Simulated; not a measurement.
# Calculations on TaSeS

Part 1: Relaxation

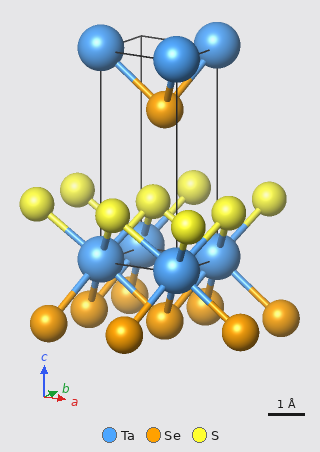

Starting structure of crystalline TaSeS (set up in P3m1). A ball-and-stick model of the cell of the calculation, seen slightly off an axis.

Case: volume × 0.97, shape and atoms relaxed.

Level of theory: DFT PBEsol, scalar-relativistic, plane waves, PAW.

Input
```yaml
crystal:
  lattice:
    - [3.3415851022, 0.0, 0.0]
    - [-1.6707925511, 2.8938975874, 0.0]
    - [0.0, 0.0, 6.0395330103]
  atoms:
    - { symbol: Ta, position: [0.0, 0.0, 0.0106625621] }
    - { symbol: Se, position: [0.6666666667, 0.3333333333, 0.7326640635] }
    - { symbol: S, position: [0.3333333333, 0.6666666667, 0.2566733744] }
basis:
  ecutwfc: 420
kpoints:
  mp_grid: { grid: [12, 12, 8] }
hamiltonian:
  xc: pbesol
scf:
  occupations: { method: gaussian, width: 0.1 }
output:
  forces: true
  stress: true
  eigenvalues: true
relax:
  adjacent_minimum: "off"
  f_tol: 0.01
  max_steps: 30
  cell: { stress_tol: 0.1, fix: [volume] }
```

Run as
```bash
dft run input.yaml --threads 1 --pin off --max-ram 2560MiB --backend cpu --events-out ev --progress --plain --runs-dir out
```

> Where does the relaxation end?

The atom that moves furthest relative to the cell is Se2 (0.038 Å along −c). Largest moves by element: Se 0.038 Å, S 0.037 Å, Ta 0.001 Å. The drawn cell changes at constant volume: a = b 3.342 → 3.360 Å (+0.6 %), c 6.040 → 5.973 Å (−1.1 %). Some distances before and after: Ta1–Se2 2.558 → 2.579 Å, Ta1–S3 2.435 → 2.456 Å, Ta1–Ta1 3.342 → 3.360 Å. The space group stays P3m1 (No. 156). Over 3 accepted moves (4 points after the start) the energy falls by 5.8 meV per atom. The largest force component goes from 0.48 to 0.0074 eV/Å. Pressure: 4.14 GPa at the start and 1.07 GPa at the end. At 1 point the geometry stayed and the basis and grid were re-selected for the new cell (energy shift of less than 0.05 meV per atom at most each time).

History of the run:

| step | E − E(0), meV/atom | largest force component, eV/Å | pressure, GPa | note |
| --- | --- | --- | --- | --- |
| 0 | 0.00 | 0.4798 | 4.14 |  |
| 1 | -1.30 | 0.5547 | -1.25 |  |
| 2 | -5.72 | 0.0522 | 0.94 |  |
| 3 | -5.75 | 0.0073 | 1.07 |  |
| 4 | -5.75 | 0.0074 | 1.07 | same geometry, new basis |

The end point in the same view:

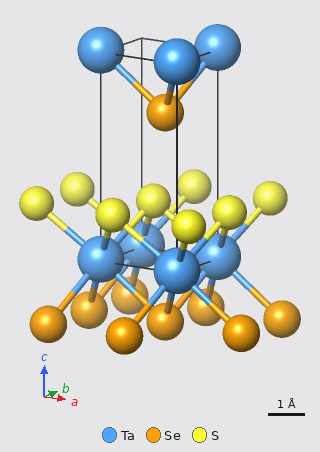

Limits of the set-up: without a dispersion correction the spacing of layers or molecules that only dispersion holds together is unreliable.

Part 2: Relaxation

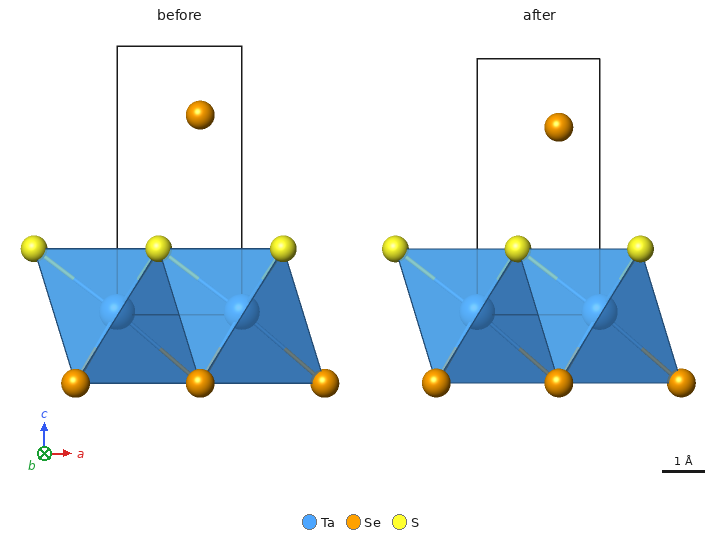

The structure of a crystal of TaSeS (set up in P3m1) before (left) and after (right) a relaxation, at one scale.

Style: polyhedral. Shown: the cell of the calculation, along the b axis.

Method: DFT PBEsol, scalar-relativistic, plane waves, PAW.

Input file:
```yaml
crystal:
  lattice:
    - [3.4333277683, 0.0, 0.0]
    - [-1.7166638842, 2.9733490669, 0.0]
    - [0.0, 0.0, 6.39995]
  atoms:
    - { symbol: Ta, position: [0.0, 0.0, 0.010597] }
    - { symbol: Se, position: [0.66666667, 0.33333333, 0.743908] }
    - { symbol: S, position: [0.33333333, 0.66666667, 0.245495] }
basis:
  ecutwfc: 420
kpoints:
  mp_grid: { grid: [12, 12, 8] }
hamiltonian:
  xc: pbesol
scf:
  occupations: { method: gaussian, width: 0.1 }
output:
  forces: true
  stress: true
  eigenvalues: true
relax:
  adjacent_minimum: "off"
  f_tol: 0.005
  max_steps: 80
  cell: { stress_tol: 0.05 }
```

Run as
```bash
dft run input.yaml --threads 1 --pin off --max-ram 2560MiB --backend cpu --events-out ev --progress --plain --runs-dir out
```

> Describe what moved and what it gained.

After 5 accepted moves (6 points after the start) the energy has fallen by 14.9 meV per atom. Largest force component: 0.45 eV/Å at the start, 0.0028 eV/Å at the end. The pressure goes from −4.41 to −0.01 GPa. At 1 point the geometry stayed and the basis and grid were re-selected for the new cell (energy shift of 0.2 meV per atom at most each time). The largest moves relative to the cell, 0.069 Å, are those of Se2 and S3. Se2 goes along −c. Largest moves by element: Se 0.069 Å, S 0.068 Å. Ta stays in place. The drawn cell changes as follows: a = b 3.433 → 3.376 Å (−1.7 %), c 6.400 → 6.101 Å (−4.7 %); the volume changes by −7.8 %. Near-neighbour distances that change, for instance: Ta1–Ta1 3.433 → 3.376 Å, Ta1–Se2 2.616 → 2.584 Å, Ta1–S3 2.488 → 2.460 Å. The space group stays P3m1 (No. 156).

Limits of the set-up: without a dispersion correction the spacing of layers or molecules that only dispersion holds together is unreliable.

Part 3: A change

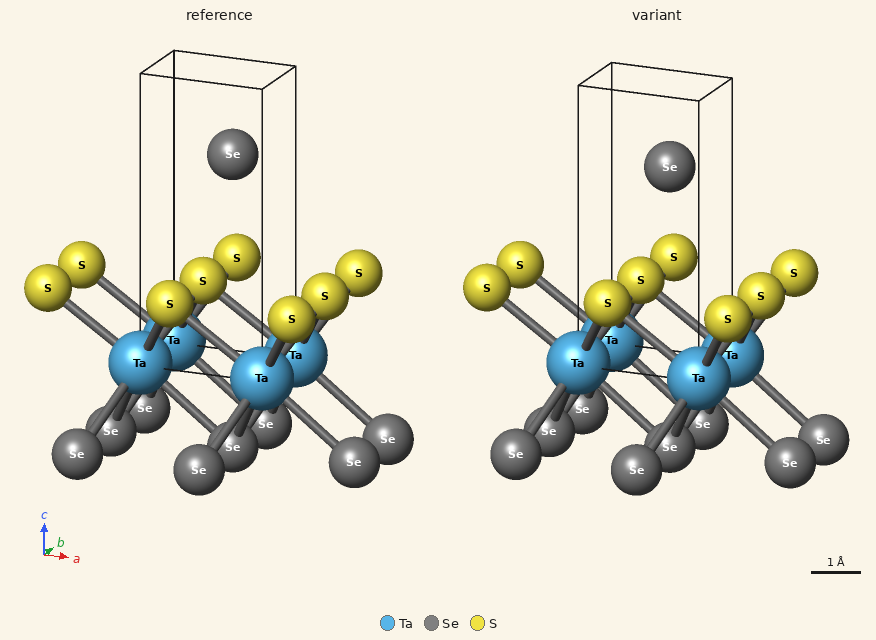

Left: solid TaSeS (set up in P3m1). Right: the same structure after one change, at the same scale. The picture is a ball-and-stick view of the cell of the calculation, seen slightly off an axis.

Level of theory: DFT PBEsol, scalar-relativistic, plane waves, PAW. Set-up: plane-wave cutoff 420 eV; k-point mesh 12 × 12 × 8; occupations gaussian; smearing width 0.1 eV; no spin polarisation.

What distinguishes the right structure from the left one?

Answer. The volume is changed by −6.0 %. The cell's shape and the atoms are relaxed at that volume.

How do the computed properties respond?

Answer. The energy rises by 8.3 meV per atom. The pressure goes from 0.0 to 2.6 GPa. The volume changes by −6.0 %, with a = b 3.376 → 3.341 Å (−1.0 %), c 6.101 → 5.853 Å (−4.1 %). The Se atom moves most relative to the cell: 0.074 Å along −c. By element the largest moves are Se 0.074 Å, S 0.072 Å, Ta 0.002 Å. Among the bonded contacts that change: Se–Ta 2.584 → 2.573 Å, S–Ta 2.460 → 2.450 Å. The space group stays P3m1 (No. 156).

Limits of the set-up: without a dispersion correction the spacing of layers or molecules that only dispersion holds together is unreliable.

Part 4: A change

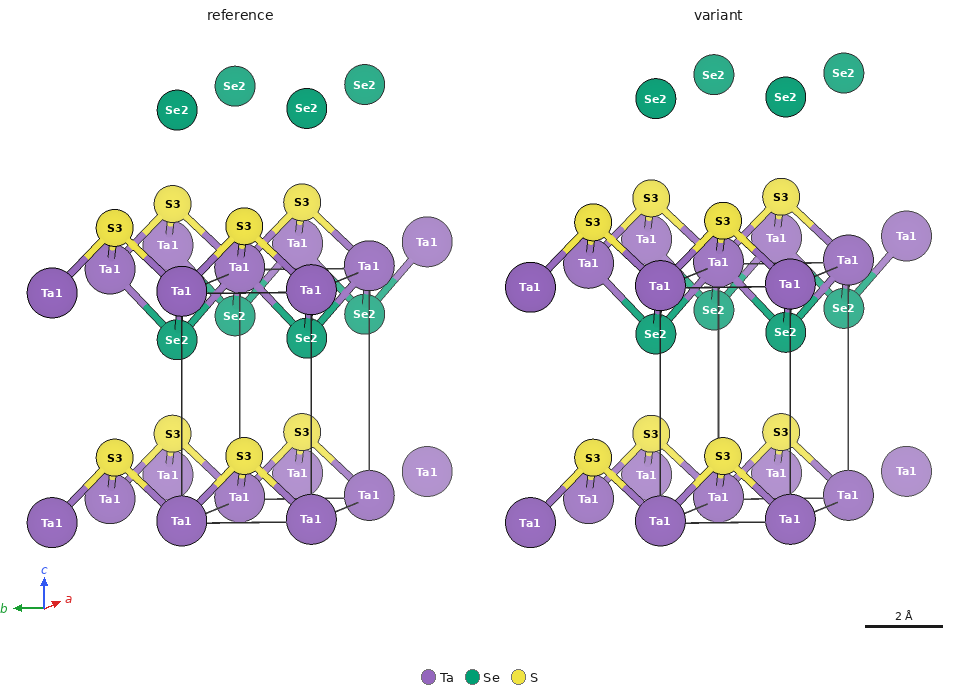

Left: crystalline TaSeS (set up in P3m1). Right: the same structure after one change, at the same scale. Style: ball-and-stick. Shown: the cell of the calculation, repeated 2 × 2 × 2 with one cell outlined, from a free direction.

Level of theory: DFT PBEsol, scalar-relativistic, plane waves, PAW. Settings: plane-wave cutoff 420 eV; k-point mesh 12 × 12 × 8; occupations gaussian; smearing width 0.1 eV; no spin polarisation.

### What was changed?

The volume is changed by +3.0 %. The cell's shape and the atoms are relaxed at that volume.

### How do the computed properties respond?

It costs 1.3 meV per atom. Pressure: 0.0 GPa before, −0.6 GPa after. Cell: a = b 3.376 → 3.384 Å (+0.3 %), c 6.101 → 6.252 Å (+2.5 %). Volume +3.0 %. Se2 moves most relative to the cell: 0.043 Å along +c. By element the largest moves are Se 0.043 Å, S 0.041 Å, Ta 0.001 Å. The space group stays P3m1 (No. 156).

Limits of the set-up: without a dispersion correction the spacing of layers or molecules that only dispersion holds together is unreliable.

Wall time of the runs with 3 atoms in the input: PBEsol fixed-volume relaxation (3 runs), 3 to 3.4 min each; PBEsol single point, 3.5 min; PBEsol cell relaxation, 5.1 min. They ran on one thread of Intel Xeon at 2.5 GHz (Skylake/Cascade Lake). The times give a sense of scale, and aren't a controlled comparison. The hosts were shared with other jobs. The program was a development build.
